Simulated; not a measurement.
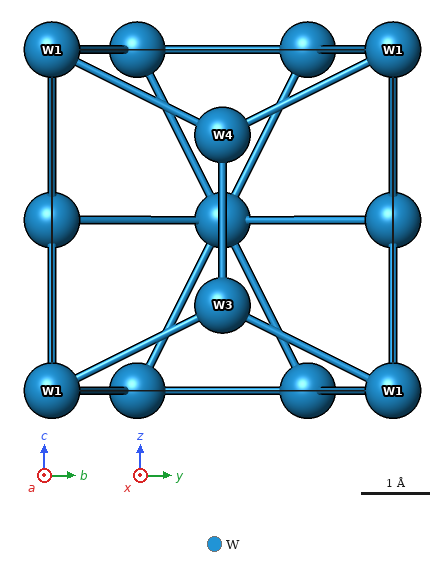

Energy scan for crystalline W (Pm-3n), in which the cell is strained in shear in the yz plane, with the atoms kept at their fractional coordinates. x, y and z are the Cartesian axes of the input. The picture shows the reference cell. A ball-and-stick model of the cell of the calculation, seen along the a axis.

These are results of DFT PBEsol, scalar-relativistic, plane waves, PAW, not measurements. Settings: plane-wave cutoff 420 eV; k-point mesh 8 × 8 × 8; occupations gaussian; smearing width 0.15 eV; no spin polarisation. Energies (free energies at the smearing named) are counted from the relaxed crystal.

```
CELL_PARAMETERS angstrom
5.03204 0.00000 0.00000
0.00000 5.03204 0.00000
0.00000 0.00000 5.03204
ATOMIC_POSITIONS crystal
W 0.00000 0.00000 0.00000
W 0.50000 0.50000 0.50000
W 0.00000 0.50000 0.25000
W 0.00000 0.50000 0.75000
W 0.25000 0.00000 0.50000
W 0.75000 0.00000 0.50000
W 0.50000 0.75000 0.00000
W 0.50000 0.25000 0.00000
```

Q: Give the energy at each point (the strain: −0.0600, −0.0450, −0.0300, −0.0150, 0.0000, 0.0075, 0.0150, 0.0225, 0.0300, 0.0375, 0.0450, 0.0525, 0.0600).

A:
| engineering shear strain | ΔE (meV/atom) |
| --- | --- |
| −0.0600 | 18.7 |
| −0.0450 | 10.5 |
| −0.0300 | 4.7 |
| −0.0150 | 1.2 |
| 0.0000 | 0.0 |
| 0.0075 | 0.3 |
| 0.0150 | 1.2 |
| 0.0225 | 2.6 |
| 0.0300 | 4.7 |
| 0.0375 | 7.3 |
| 0.0450 | 10.5 |
| 0.0525 | 14.3 |
| 0.0600 | 18.7 |

Points that are alike by symmetry were computed once.

The lowest computed point lies at the strain 0.00 (0.0 meV/atom). The curvature at zero strain, (1/V) d²E/dε², is about 100 GPa; it is C₄₄ with clamped ions. The distortion takes the space group from Pm-3n to Cccm. At the strain −0.06 the cell of the drawing goes b 5.032 → 5.034 Å, c 5.032 → 5.034 Å, α 90.0° → 93.4°.

As a plot (hollow markers are points alike by symmetry):

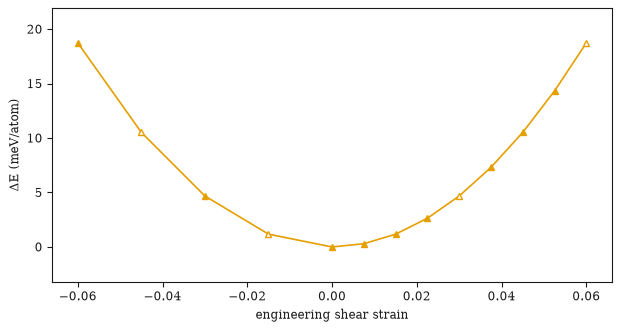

Timing: 9 of the runs behind this (PBEsol single point; inputs of 8 atoms) needed 14 to 46 s of wall time each (median 43 s), on 2 threads of Intel Xeon at 2.5 GHz (Skylake/Cascade Lake). Launch command: `dft run input.yaml --threads 2 --pin off --max-ram 5120MiB --backend cpu --events-out ev --progress --plain --runs-dir out`. The hosts were shared, so the times are rough. The program was a development build.
